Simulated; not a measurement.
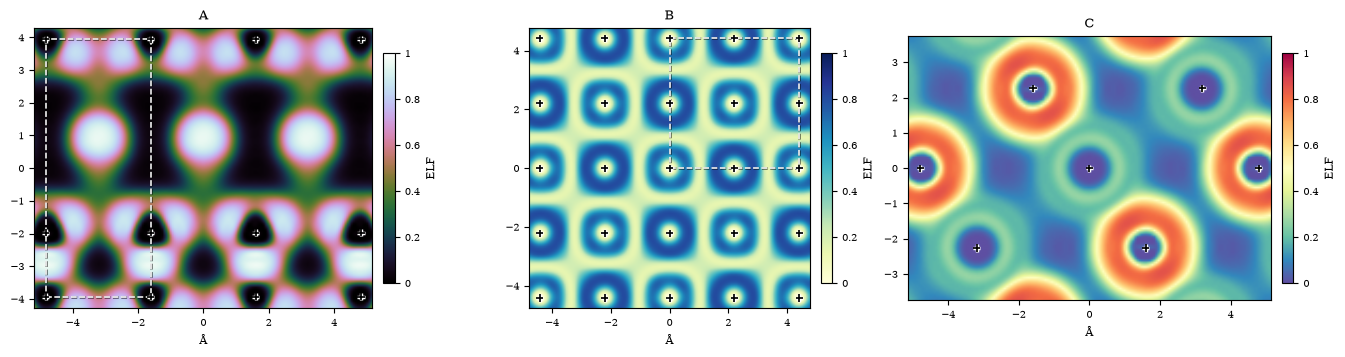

The electron localisation function of 3 systems, each on a plane through atoms (crosses mark nuclei in the plane).

The calculation used an electronic-structure code, DFT PBE, scalar-relativistic, plane waves, PAW.

System 1: InP, the (110) plane of the calculation cell. Space group Fm-3m; a generated structure, not necessarily the stable one.

```yaml
crystal:
  lattice:
    - [3.91758, 0.00000, 0.00000]
    - [-1.95879, 3.39273, 0.00000]
    - [0.00000, 0.00000, 9.58769]
  atoms:
    - { symbol: In, position: [0.00000, 0.00000, 0.00000] }
    - { symbol: P, position: [0.66667, 0.33333, 0.16667] }
    - { symbol: In, position: [0.33333, 0.66667, 0.33333] }
    - { symbol: P, position: [0.00000, 0.00000, 0.50000] }
    - { symbol: In, position: [0.66667, 0.33333, 0.66667] }
    - { symbol: P, position: [0.33333, 0.66667, 0.83333] }
```

System 2: TaN, the (100) plane of the conventional cell. Space group Fm-3m.

```
CELL_PARAMETERS angstrom
4.41841 0.00000 0.00000
0.00000 4.41841 0.00000
0.00000 0.00000 4.41841
ATOMIC_POSITIONS crystal
Ta 0.50000 0.00000 0.00000
Ta 0.00000 0.50000 0.00000
Ta 0.00000 0.00000 0.50000
Ta 0.50000 0.50000 0.50000
N 0.00000 0.00000 0.00000
N 0.50000 0.50000 0.00000
N 0.50000 0.00000 0.50000
N 0.00000 0.50000 0.50000
```

System 3: BP, the (010) plane of the calculation cell. Space group F-43m; a generated structure, not necessarily the stable one.

```cif
data_structure
_symmetry_space_group_name_H-M 'P 1'
_symmetry_Int_Tables_number 1
_cell_length_a 3.2160
_cell_length_b 3.2160
_cell_length_c 7.8786
_cell_angle_alpha 90.000
_cell_angle_beta 90.000
_cell_angle_gamma 120.000
_cell_volume 70.57
loop_
_atom_site_label
_atom_site_type_symbol
_atom_site_fract_x
_atom_site_fract_y
_atom_site_fract_z
_atom_site_occupancy
B1 B 0.00000 0.00000 0.00001 1
P1 P 0.00000 0.00000 0.24999 1
B2 B 0.33333 0.66667 0.33334 1
P2 P 0.33333 0.66667 0.58333 1
B3 B 0.66667 0.33333 0.66667 1
P3 P 0.66667 0.33333 0.91666 1
```

> Match each panel to its system.

Panel A is system 3, BP: the plane holds B and P. B–P (1.97 Å): the ELF peaks at about 0.95 between the atoms (a shared electron pair). Panel B is system 2, TaN: the plane holds Ta and N. Ta–N (2.21 Å): the ELF peaks at about 0.80 in the valence shell of N, 0.6 Å from its nucleus, and is about 0.15 at the midpoint; no localised pair shows between them. Panel C is system 1, InP: the plane holds In and P. In–P (2.77 Å): the ELF peaks at about 0.85 in the valence shell of P, 0.9 Å from its nucleus, and drops to about 0.20 between the two atoms.

Time and hardware: 3 timed runs behind this (PBE cell relaxation; inputs of 2 to 6 atoms) took 41 s to 5.5 min of wall time each, on one thread of Intel Xeon at 2.5 GHz (Skylake/Cascade Lake). Launch command of the longest: `dft run input.yaml --threads 1 --pin off --max-ram 2560MiB --backend cpu --events-out ev --progress --plain --runs-dir out`. The hosts were shared with other jobs. The program was a development build.
